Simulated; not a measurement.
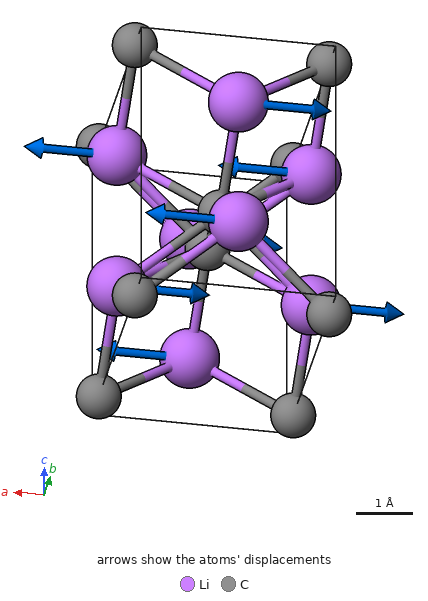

One vibrational mode of a crystal of LiC at the zone centre. The blue arrows give the relative displacements of the atoms. A ball-and-stick model of the conventional cell (2 times the calculation's cell), seen from a free direction. Lengths and directions refer to the drawn axes.

These are results of DFT PBEsol, scalar-relativistic, plane waves, PAW, not measurements. Set-up: plane-wave cutoff 420 eV; k-point mesh 8 × 8 × 8; occupations fixed; no spin polarisation.

Frequencies are those without the non-analytic (LO–TO) term.

### What mode is this, and where does it lie in the spectrum?

This is the B₂g mode at 312 cm⁻¹, optical level 2 of 9, counted from below, Raman-active by symmetry. The C atoms stay at rest; all motion is along a; atoms of one kind move against one another, with no net shift of their sublattice.

The PBEsol phonon run behind this took 23 min of wall time on one thread of Arm Neoverse V2, with a peak memory of 2.9 GiB. The host was shared with other jobs. The program was a development build.
